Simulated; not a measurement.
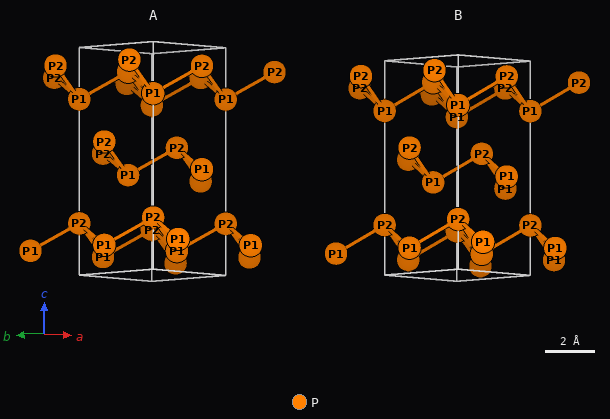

Two geometries of solid P (set up in R-3m), drawn at one scale. One is the start of a relaxation, the other its converged end. The picture is a ball-and-stick view of the conventional cell (3 times the calculation's cell), seen from a free direction. Lengths and directions refer to the drawn axes.

All numbers below come from an electronic-structure code, Kohn-Sham DFT of a periodic cell, PBEsol, built-in PAW. Settings: plane-wave cutoff 420 eV; k-point mesh 9 × 9 × 9; occupations fermi-dirac; smearing width 0.05 eV; target pressure 0 GPa; no spin polarisation; cell and atoms relaxed; force threshold 0.01 eV/Å; at most 40 steps.

Question: Which geometry has the lower energy?

Answer: Structure B is the relaxed one. The run lets cell and atoms move. Over 5 accepted moves (7 points after the start) the energy falls by 32.0 meV per cell of the calculation. Largest force component: 0.27 eV/Å at the start, 0.00063 eV/Å at the end. The pressure goes from −1.77 to −0.02 GPa. The line search rejected the trial step at point 3 of the run, counted from 0. At 1 point the geometry stayed and the basis and grid were re-selected for the new cell (energy shift of 0.3 meV per cell of the calculation at most each time). The largest moves relative to the cell, 0.057 Å, are those of P1 and P2. P2 goes along +c. Cell: a = b 3.451 → 3.435 Å (−0.5 %), c 9.389 → 8.838 Å (−5.9 %). Volume −6.7 %. Among the contacts that change: P1–P2 2.293 → 2.309 Å. The space group stays R-3m (No. 166).

Limits of the set-up: without a dispersion correction the spacing of layers or molecules that only dispersion holds together is unreliable.

Timing: the PBEsol cell relaxation behind this (2 atoms in its input) needed 13 s of wall time on 2 threads of AMD EPYC 7R43 (Zen 3), with a peak memory of 0.37 GiB. The command was `dft run input.yaml --threads 2 --pin off --max-ram 5632MiB --backend cpu --events-out ev --progress --plain --runs-dir out`. The host was shared with other jobs. The program was a development build.
